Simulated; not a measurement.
## From Co to Ni

System: Co (Fm-3m, 1 atom in the cell).
Method of the first run: DFT PBE, scalar-relativistic, plane waves, PAW, spin-polarised.
System of the second run: Ni (1 atom in the cell).

On the first run: The structure was made by swapping elements on the sites of another compound; it need not be a known phase. On the second run: The structure was made by swapping elements on the sites of another compound; it need not be a known phase. It belongs to a series of runs on one base structure; here: Ca -> Ni on all its sites, cell and atoms relaxed. Text and figures count atoms from 1; the logs count them from 0 in places.

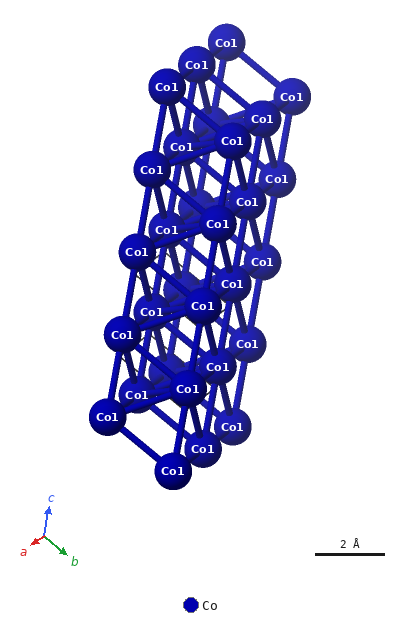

The structure as given in the input (ball-and-stick view of the cell of the calculation, repeated 3 × 2 × 4, seen slightly off an axis; atoms are numbered from 1 in the order of the input). Near neighbours in the crystal (not all of them lie inside the picture): Co has 12 Co at 2.49 Å.

### Input, the first run
```yaml
crystal:
  lattice:
    - [-1.2463362469, 1.2463471593, 1.76237253]
    - [1.2463362469, -1.2463471593, 1.76237253]
    - [1.2463362469, 1.2463471593, -1.76237253]
  atoms:
    - { symbol: Co, position: [0.5, 0.5, 0.0], spin: 1.94 }
basis:
  ecutwfc: 420
kpoints:
  mp_grid: { grid: [24, 24, 24] }
hamiltonian:
  xc: pbe
scf:
  occupations: { method: gaussian, width: 0.1 }
output:
  forces: true
  stress: true
  eigenvalues: true
  populations: true
magnetization:
  spin_polarized: true
relax:
  adjacent_minimum: "off"
  f_tol: 0.01
  max_steps: 60
  cell: { stress_tol: 0.1 }
```

Hardware: 1 thread of an x86-64 CPU, shared host.

### Output, shortened to warnings, some set-up lines, iterations and results (the first run)
```
Warning: 8 symmetry operations that the atoms keep within the bar at which the run's group was sought (crystal.symmetry.tolerance 1.0e-5, or twice it) were not taken beside the 8 unitary ones that the detection took (of a slab, those that keep its plane). If the more symmetric cell is meant, write the vectors of crystal.lattice to more decimals, or, with the positions in fractional coordinates, …
Basis set: ecut = 420 eV, 181 PW (Γ), exchange–correlation on 36×36×36 points (8 copies of the dense FFT grid, shifted against one another)
Symmetry: 8 space group operations
k-points: 1963 of 13824
Initial density: superposition of atomic densities (chi_scale 0.1, normalization cell)
[...]
SCF iter   1: F=—  HF=-5125.889968 eV  |F-HF|=—  |Δ(HF+E_count)|=         —  Δρ=1.01e-1 (↑4.74e-2 ↓1.01e-1)  dr2=1.36e0  dr2_m=8.03e-2  M=1.790 μB ∫|m|=1.865 μB  β_m=0.30  …
SCF iter   2: F=—  HF=-5125.377080 eV  |F-HF|=—  |Δ(HF+E_count)|=   5.13e-1  Δρ=4.91e-2 (↑4.91e-2 ↓1.08e-2)  dr2=1.14e-1  dr2_m=6.70e-2  M=1.788 μB ∫|m|=1.880 μB  β_m=0.28  …
SCF iter   3: F=—  HF=-5125.630047 eV  |F-HF|=—  |Δ(HF+E_count)|=         —  Δρ=2.09e-2 (↑2.09e-2 ↓1.13e-2)  dr2=9.80e-3  dr2_m=2.25e-2  M=1.745 μB ∫|m|=1.844 μB  β_m=0.28  …
SCF iter   4: F=—  HF=-5125.819444 eV  |F-HF|=—  |Δ(HF+E_count)|=   1.89e-1  Δρ=1.42e-2 (↑1.42e-2 ↓7.80e-3)  dr2=7.18e-3  dr2_m=9.82e-3  M=1.726 μB ∫|m|=1.834 μB  β_m=0.54  …
SCF iter   5: F=—  HF=-5126.106807 eV  |F-HF|=—  |Δ(HF+E_count)|=   2.87e-1  Δρ=5.07e-3 (↑4.17e-3 ↓5.07e-3)  dr2=5.14e-3  dr2_m=6.07e-4  M=1.686 μB ∫|m|=1.820 μB  β_m=0.55  …
[... 29 lines ...]
SCF iter   5: F=—  HF=-5126.139145 eV  |F-HF|=—  |Δ(HF+E_count)|=  7.42e-10  Δρ=4.56e-7 (↑1.25e-7 ↓4.56e-7)  dr2=1.78e-11  dr2_m=5.17e-12  M=1.664 μB ∫|m|=1.812 μB  β_m=0.85  …
SCF iter   6: F=—  HF=-5126.139145 eV  |F-HF|=—  |Δ(HF+E_count)|=  9.00e-11  Δρ=3.19e-7 (↑8.84e-8 ↓3.19e-7)  dr2=1.04e-11  dr2_m=1.75e-12  M=1.664 μB ∫|m|=1.812 μB  β_m=0.93  …
SCF iter   7: F=-5126.139145 eV  HF=-5126.139145 eV  |F-HF|=9.09e-13  |Δ(HF+E_count)|=  2.73e-11  Δρ=7.39e-8 (↑2.17e-8 ↓7.39e-8)  dr2=3.14e-13  dr2_m=1.39e-13  M=1.664 μB …
SCF 4 converged in 7 iterations: F = -5126.139145 eV  dr2 = 3.14e-13
relax step   4: F+E_penalty+E_count = -5126.13914468 eV  Δ(F+E_penalty+E_count) = +3.363e-5 eV  max|allowed force component| = 0.000e0 eV/Å  Δτ_max = 0.0000 Å  P = -0.002 GPa …
basis re-selected at this cell: Δ(F+E_penalty+E_count) = +3.363e-5 eV, ΔP = -0.004 GPa vs the last step (what re-selecting the basis moved, of the pressure what is left beyond the Pulay correction that the steps carried, after the strain that the cell walked since its last selection, with what the …
SCF converged after 7 iterations
Magnetization: 1.6640 μB (9.3320 up, 7.6680 down)
Absolute magnetization: 1.8125 μB (∫|ρ↑−ρ↓|, with the PAW one-centre terms)
Spin contamination: 0.0266 ħ² per cell (⟨S²⟩ above its minimum at these occupations)
Per-site moments (μB) at R_I (Å): [(1.7321266057480051, 1.0273207150384112)]
Free energy (F): -5126.139145 eV
Harris-Foulkes:  -5126.139145 eV  (|F-HF|=9.09e-13)
Internal energy: -5126.133236 eV  (E = F + TS)
E sigma→0 (E₀):  -5126.136190 eV
Entropy (-TS):   -0.005909 eV (-5.909 meV/atom)
Fermi energy:    18.659144 eV
--- Per-component energies (eV) ---
  E_band       = -246.434181
  E_kinetic    = 453.369831
  E_local      = -2841.516946  (includes V_loc(G=0)·N_el)
  E_nonlocal   = 454.134607
  E_hartree    = 1190.541684
  E_xc         = -158.945952
  E_vxc        = -205.104577  (∫ρ·V_xc dr)
  E_paw        = -1515.106820  (= ΣΔE_a)
  E_vpaw       = -488.400605  (= ΣTr[D̂ρ^β])
  E_aug_tail   = 0.000108  (compensation charges beyond the density's cutoff)
  E_ewald      = -2708.609749
  E_smearing   = -0.005909  (= −TS)
  E_closure    = -0.000000  (closes the sum)
  Σ components = -5126.139145   (vs F -5126.139145, Δ=0.00e0)
--- Forces (eV/Å), atoms counted from 1 ---
  atom   1  Co     0.00000000     0.00000000    -0.00000000
  max |Σ_I F_I| component: 2.52e-29 eV/Å
--- Stress (GPa, compression-positive) ---
       -0.003868       0.000000       0.000000
        0.000000      -0.003809      -0.000000
        0.000000      -0.000000       0.000178
  P = ⅓ Tr σ = -0.0025 GPa (-0.025 kbar)
--- Relaxed structure (3 steps of the walk, 3 accepted, 1 SCFs on fresh bases) ---
  F+E_penalty+E_count = -5126.13914468 eV   max|allowed force component| = 0.000e0 eV/Å   (the final SCF, on the basis selected at the relaxed cell)
  cell:  # Å, volume = 10.9229 Å³
    - [-1.2452579567412023, 1.2452577025887217, 1.761002247219194]
    - [1.2452579567412023, -1.2452577025887217, 1.761002247219194]
    - [1.2452579567412023, 1.2452577025887217, -1.761002247219194]
  atoms:
[...]
```

The input of the second run differs as follows (lines with − go, lines with + come):
```diff
-    - [-1.2463362469, 1.2463471593, 1.76237253]
-    - [1.2463362469, -1.2463471593, 1.76237253]
-    - [1.2463362469, 1.2463471593, -1.76237253]
+    - [-1.245405277, 1.2454082016, 1.760419954]
+    - [1.245405277, -1.2454082016, 1.760419954]
+    - [1.245405277, 1.2454082016, -1.760419954]
-    - { symbol: Co, position: [0.5, 0.5, 0.0], spin: 1.94 }
+    - { symbol: Ni, position: [0.5, 0.5, 0.0], spin: 0.84 }
```

Predict how the results change.

The total energies belong to different systems, so their difference says nothing on which is more stable or more accurate. The net moment of the cell goes from 1.66 to 0.65 μB. The volume per atom goes from 10.92 to 10.90 Å³. The SCF takes 34 iterations over all geometry steps against 31. The irreducible k-points go from 1963 to 1063.

### Output, shortened to warnings, some set-up lines, iterations and results (the second run)
```
Warning: crystal.lattice, of which some number shows no typed digit to judge by, misses the space group found at crystal.symmetry.tolerance 1.0e-5 by more than rounding, which is why this is a warning: the operation that it misses by the most changes a squared length by the fraction 4.70e-6, and from 1e-6 on that is taken for a strain and not for rounding. The run uses the lattice that is a …
Basis set: ecut = 420 eV, 181 PW (Γ), exchange–correlation on 36×36×36 points (8 copies of the dense FFT grid, shifted against one another)
Symmetry: 16 space group operations
k-points: 1063 of 13824
Initial density: superposition of atomic densities (chi_scale 0.1, normalization cell)
[...]
SCF iter   1: F=—  HF=-5839.008357 eV  |F-HF|=—  |Δ(HF+E_count)|=         —  Δρ=7.27e-2 (↑2.80e-2 ↓7.27e-2)  dr2=6.67e-1  dr2_m=5.15e-2  M=0.822 μB ∫|m|=0.880 μB  β_m=0.30  …
SCF iter   2: F=—  HF=-5838.876185 eV  |F-HF|=—  |Δ(HF+E_count)|=   1.32e-1  Δρ=4.70e-2 (↑4.70e-2 ↓2.94e-2)  dr2=2.85e-1  dr2_m=1.27e-2  M=0.770 μB ∫|m|=0.838 μB  β_m=0.25  …
SCF iter   3: F=—  HF=-5839.051399 eV  |F-HF|=—  |Δ(HF+E_count)|=         —  Δρ=1.72e-2 (↑1.72e-2 ↓1.35e-2)  dr2=2.81e-2  dr2_m=5.04e-3  M=0.745 μB ∫|m|=0.813 μB  β_m=0.25  …
SCF iter   4: F=—  HF=-5839.273837 eV  |F-HF|=—  |Δ(HF+E_count)|=   2.22e-1  Δρ=1.16e-2 (↑1.09e-2 ↓1.16e-2)  dr2=1.70e-2  dr2_m=2.53e-3  M=0.728 μB ∫|m|=0.801 μB  β_m=0.60  …
SCF iter   5: F=—  HF=-5839.688232 eV  |F-HF|=—  |Δ(HF+E_count)|=   4.14e-1  Δρ=1.37e-2 (↑5.26e-3 ↓1.37e-2)  dr2=2.27e-2  dr2_m=2.44e-3  M=0.675 μB ∫|m|=0.762 μB  β_m=0.49  …
[... 32 lines ...]
SCF iter   7: F=—  HF=-5839.724994 eV  |F-HF|=—  |Δ(HF+E_count)|=  1.09e-11  Δρ=7.60e-7 (↑2.38e-7 ↓7.60e-7)  dr2=6.17e-11  dr2_m=7.77e-12  M=0.654 μB ∫|m|=0.746 μB  β_m=0.86  …
SCF iter   8: F=—  HF=-5839.724994 eV  |F-HF|=—  |Δ(HF+E_count)|=  1.00e-11  Δρ=1.85e-7 (↑6.84e-8 ↓1.85e-7)  dr2=3.98e-12  dr2_m=3.85e-13  M=0.654 μB ∫|m|=0.746 μB  β_m=0.68  …
SCF iter   9: F=-5839.724994 eV  HF=-5839.724994 eV  |F-HF|=9.09e-13  |Δ(HF+E_count)|=    0.00e0  Δρ=6.96e-8 (↑3.04e-8 ↓6.96e-8)  dr2=6.36e-13  dr2_m=4.45e-14  M=0.654 μB …
SCF 4 converged in 9 iterations: F = -5839.724994 eV  dr2 = 6.36e-13
relax step   4: F+E_penalty+E_count = -5839.72499412 eV  Δ(F+E_penalty+E_count) = +9.230e-6 eV  max|allowed force component| = 0.000e0 eV/Å  Δτ_max = 0.0000 Å  P = +0.003 GPa …
basis re-selected at this cell: Δ(F+E_penalty+E_count) = +9.230e-6 eV, ΔP = +0.002 GPa vs the last step (what re-selecting the basis moved, of the pressure what is left beyond the Pulay correction that the steps carried, after the strain that the cell walked since its last selection, with what the …
SCF converged after 9 iterations
Magnetization: 0.6544 μB (9.3272 up, 8.6728 down)
Absolute magnetization: 0.7472 μB (∫|ρ↑−ρ↓|, with the PAW one-centre terms)
Spin contamination: 0.0075 ħ² per cell (⟨S²⟩ above its minimum at these occupations)
Per-site moments (μB) at R_I (Å): [(0.6937320178724552, 1.026467045782278)]
Free energy (F): -5839.724994 eV
Harris-Foulkes:  -5839.724994 eV  (|F-HF|=9.09e-13)
Internal energy: -5839.716680 eV  (E = F + TS)
E sigma→0 (E₀):  -5839.720837 eV
Entropy (-TS):   -0.008314 eV (-8.314 meV/atom)
Fermi energy:    18.159564 eV
--- Per-component energies (eV) ---
  E_band       = -284.929100
  E_kinetic    = 282.046844
  E_local      = -3439.323556  (includes V_loc(G=0)·N_el)
  E_nonlocal   = 635.498246
  E_hartree    = 1435.565376
  E_xc         = -84.790892
  E_vxc        = -109.337051  (∫ρ·V_xc dr)
  E_paw        = -1629.590872  (= ΣΔE_a)
  E_vpaw       = -524.944985  (= ΣTr[D̂ρ^β])
  E_aug_tail   = 0.000588  (compensation charges beyond the density's cutoff)
  E_ewald      = -3039.122415
  E_smearing   = -0.008314  (= −TS)
  E_closure    = -0.000000  (closes the sum)
  Σ components = -5839.724994   (vs F -5839.724994, Δ=0.00e0)
--- Forces (eV/Å), atoms counted from 1 ---
  atom   1  Ni     0.00000000    -0.00000000    -0.00000000
  max |Σ_I F_I| component: 1.26e-29 eV/Å
--- Stress (GPa, compression-positive) ---
       -0.001321      -0.000000       0.000000
       -0.000000      -0.001321       0.000000
        0.000000       0.000000       0.013063
  P = ⅓ Tr σ = 0.0035 GPa (0.035 kbar)
--- Relaxed structure (3 steps of the walk, 3 accepted, 1 SCFs on fresh bases) ---
  F+E_penalty+E_count = -5839.72499412 eV   max|allowed force component| = 0.000e0 eV/Å   (the final SCF, on the basis selected at the relaxed cell)
  cell:  # Å, volume = 10.8962 Å³
    - [-1.2442784674413774, 1.2442784674413772, 1.7594605517741118]
    - [1.2442784674413774, -1.2442784674413772, 1.7594605517741118]
    - [1.2442784674413774, 1.2442784674413772, -1.7594605517741118]
  atoms:
[...]
```

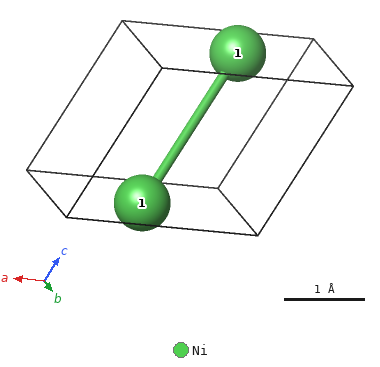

The input structure of the second run (ball-and-stick view of the cell of the calculation, seen at an oblique angle; atoms are numbered from 1 in the order of the input).

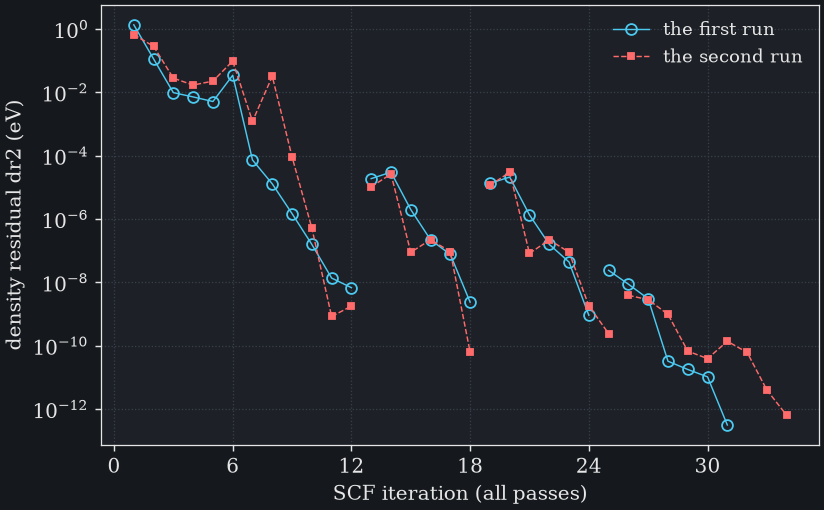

Convergence of the two runs: density residual dr2 against the SCF iteration. A break in a curve parts two SCF passes. The first run takes 31 iterations in all, and the second run takes 34.

### The two runs side by side

```csv
quantity,the first run,the second run
outcome,converged,converged
free energy per atom (eV),−5126.1391,−5839.7250
"energy per atom, smearing taken to zero (eV)",−5126.1362,−5839.7208
gap on the mesh (eV),0.00,0.00
net moment of the cell (μB),1.66,0.65
absolute moment of the cell (μB),1.81,0.75
pressure (GPa),0.00,0.00
volume per atom (Å³),10.92,10.90
largest force (eV/Å),0.000,0.000
SCF iterations,31,34
irreducible k-points,1963,1063
wall time (shared host),2.5 min,87 s
```

For the first run: Warnings: near-symmetries of the structure were not used. For the second run: Warnings: the structure was made exactly symmetric.
